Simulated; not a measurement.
**AlN: density, localisation and related maps**

Input file:

```
crystal:
  lattice:
    - [0.0, 2.18868119881, 2.18868119881]
    - [2.18868119881, 0.0, 2.18868119881]
    - [2.18868119881, 2.18868119881, 0.0]
  atoms:
    - { symbol: Al, position: [0.0, 0.0, 0.0] }
    - { symbol: "N", position: [0.25, 0.25, 0.25] }
kpoints:
  mp_grid: { grid: [10, 10, 10] }
scf:
  occupations: { method: fixed }
hamiltonian:
  xc: pbesol
  pseudopotentials: { kind: paw }
relax:
  f_tol: 0.002
  max_steps: 80
  cell: { p_target: 4 }
output:
  forces: true
  stress: true
  write_density: true
  write_potential: true
  elf: true
  volumetric_format: npy
```

Launched as:

```sh
dft run input.yaml --threads 1 --pin off --max-ram 3072MiB --backend cpu --events-out ev --progress --plain --runs-dir out
```

Below, planes, directions and counts refer to the conventional cell (a = 4.35 Å, b = 4.35 Å, c = 4.35 Å, α = 90.00°, β = 90.00°, γ = 90.00°).

The fields are those of the run's last geometry, not of the input's.

Space group F-43m; a structure from a database of computed crystals, not necessarily the ambient phase; computed pressure about 4 GPa in this cell.

Theory: DFT, PBEsol, PAW with the program's default frozen-core files, scalar-relativistic; relaxation of cell and atoms.

The density is the valence pseudo-density of a PAW calculation; it isn't the true density close to the nuclei.

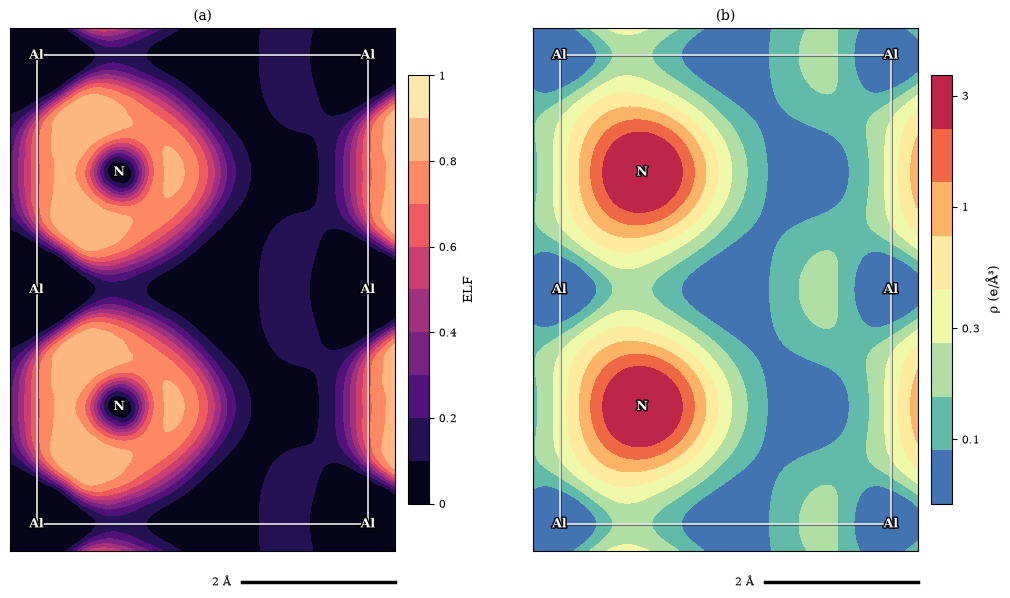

Figure 1. (a) electron localisation function; (b) valence electron density on the (110) plane of the conventional cell.

What does the map show?

Atoms in the plane: Al and N. Al–N (1.88 Å): ρ is about 0.69 e/Å³ halfway; the ELF peaks at about 0.90 between the atoms (a shared but strongly polarised pair). Between the atoms the lowest density in this plane is 0.05 e/Å³.

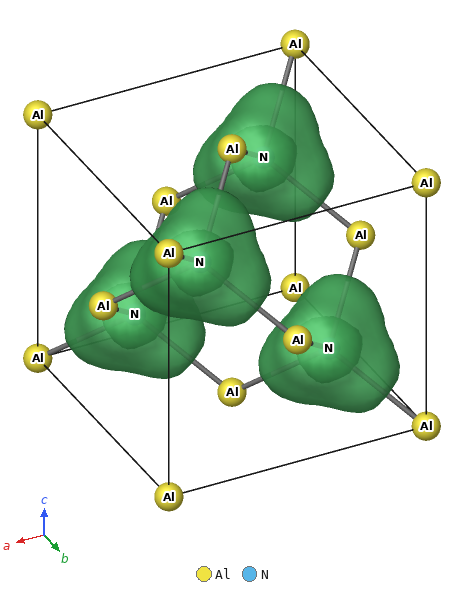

Figure 2. Isosurface of the electron localisation function at 0.75 (green), seen at an oblique angle. Core shells and regions of very low density are left out. Sticks mark near contacts.

Describe the localisation domains.

The surface consists of four regions on N in which the atom's valence shell and bonds are merged, counted in one cell of 8 atoms. Any copies at cell faces, edges or corners count once.

Does the calculation make it a metal, or give it a gap?

It is gapped, with a Kohn–Sham gap of 3.2 eV on the k-point mesh (the band edges may lie off the mesh, which would make the gap smaller).

Time and hardware: the PBEsol relaxation behind this (2 atoms in its input) took 4.9 s of wall time on one thread of Intel Xeon Platinum 8488C (Sapphire Rapids), with a peak memory of 0.33 GiB. The host was shared, and the program was a development build.
